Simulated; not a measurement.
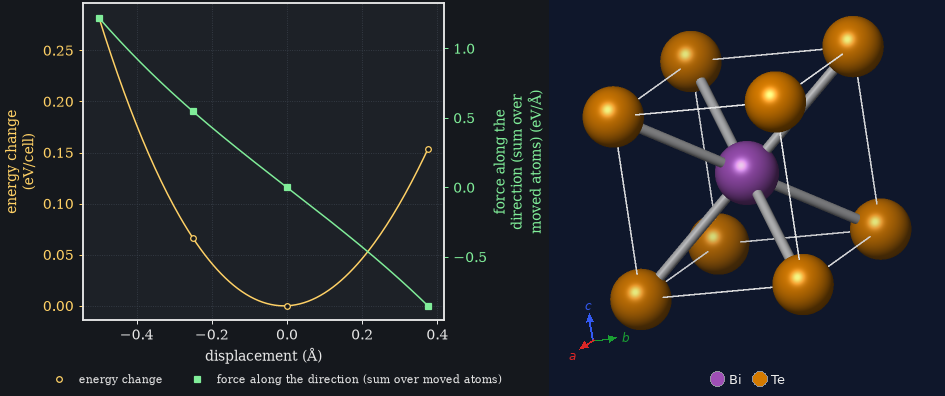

The figure shows the energy change and force along the direction (sum over moved atoms) against displacement for BiTe, space group R-3m (No. 166). The cell is drawn beside the plot.

Structure:
```
CELL_PARAMETERS angstrom
2.39925 1.38521 3.19511
-2.39925 1.38521 3.19511
0.00000 -2.77041 3.19511
ATOMIC_POSITIONS crystal
Bi 0.50000 0.50000 0.50000
Te 0.00000 0.00000 0.00000
```

Calculation: all atoms of one element of a crystal moved along a line, all else fixed, by plane-wave density functional theory with PAW datasets, free energies less that of the undisturbed cell; scalar-relativistic. Level: PBEsol, no spin polarisation.

- wave cutoff: 420 eV
- k mesh: 18×18×18
- occupations: Gaussian
- smearing width: 0.15 eV
- k shift: (0, 0, 0) (mesh steps)
- start: relaxed
- moved element: Te
- direction: (−0.5673, −0.3276, −0.7555) (Cartesian unit vector)

Q: Does the undistorted structure sit at the bottom of the curve?

A: Yes: the energy rises on both sides of the starting structure, which is therefore a minimum along this path.

Q: What does the force along the direction (sum over moved atoms) do across the range?

A: It falls from 1.22 eV/Å at displacement −0.500 Å to −0.85 eV/Å at 0.375 Å, and changes sign near 0.00 Å.

Cost: 4 of the runs behind this (PBEsol single point; inputs of 2 atoms) took 25 s to 2 min of wall time each, on one thread of Intel Xeon 6975P-C (Granite Rapids). Launch command: `dft run input.yaml --threads 1 --pin off --max-ram 2560MiB --backend cpu --events-out ev --progress --plain --runs-dir out`. The hosts were shared with other jobs. The program was a development build.
